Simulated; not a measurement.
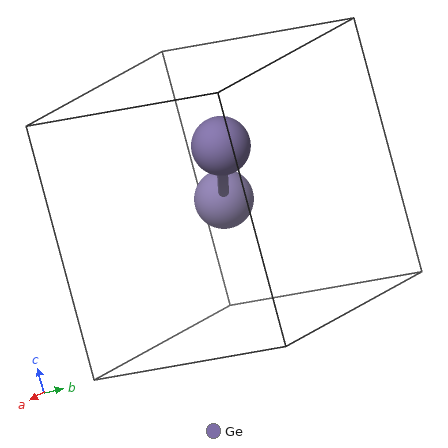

System: Ge, space group Fd-3m (No. 227). The picture shows the cell.

Structure:
```yaml
crystal:
  lattice:
    - [0.00000, 2.88053, 2.88053]
    - [2.88053, 0.00000, 2.88053]
    - [2.88053, 2.88053, 0.00000]
  atoms:
    - { symbol: Ge, position: [0.50000, 0.50000, 0.50000] }
    - { symbol: Ge, position: [0.75000, 0.75000, 0.75000] }
```

Displacement pattern for amplitude 1 (x, y, z for each atom, in the order of the cell):
```tsv
atom	x	y	z
Ge1	1.00	0.00	0.00
Ge2	-1.00	0.00	0.00
```

Calculation: a normal mode of the cell frozen into a crystal at growing amplitude, by plane-wave density functional theory with PAW datasets, free energies less that of the undisturbed cell; scalar-relativistic. Level: PBE, no spin polarisation.

```
       setting                   value
   wave cutoff                  420 eV
        k mesh                18×18×18
   occupations                Gaussian
smearing width                 0.15 eV
       k shift  (0, 0, 0) (mesh steps)
         start                 relaxed
```

The points at mode amplitude −0.15, −0.05, 0.1 and 0.2 follow from computed ones by symmetry.

What does the calculation give for the energy change and force along the mode against mode amplitude? The mode amplitude takes the values −0.200, −0.150, −0.100, −0.050, 0.000, 0.025, 0.050, 0.075, 0.100, 0.125, 0.150, 0.175, 0.200 Å.

The energy rises on both sides of the starting structure, which is therefore the lowest of these points. The energy change is 738.6 meV/cell at mode amplitude −0.200 Å and 738.6 meV/cell at 0.200 Å; the lowest computed point is at mode amplitude 0.000 Å (0.0 meV/cell), and no other minimum shows. The force along the mode falls from 6.7 eV/Å at mode amplitude −0.200 Å to −6.7 eV/Å at 0.200 Å, and changes sign near 0.000 Å. The harmonic force constant k (E = k x²/2 near the start) is 40.5 eV/Å². The phonon wavenumber is 274 cm⁻¹.

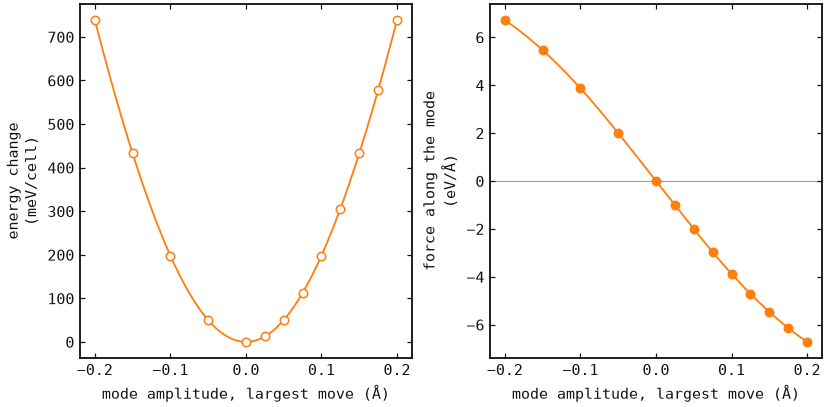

Cost: 9 of the runs behind this (PBE single point; inputs of 2 atoms) took 13 to 98 s of wall time each (median 79 s), on 2 threads of Intel Xeon at 2.5 GHz (Skylake/Cascade Lake). Launch command: `dft run input.yaml --threads 2 --pin off --max-ram 5120MiB --backend cpu --events-out ev --progress --plain --runs-dir out`. The hosts were shared with other jobs. The program was a development build.
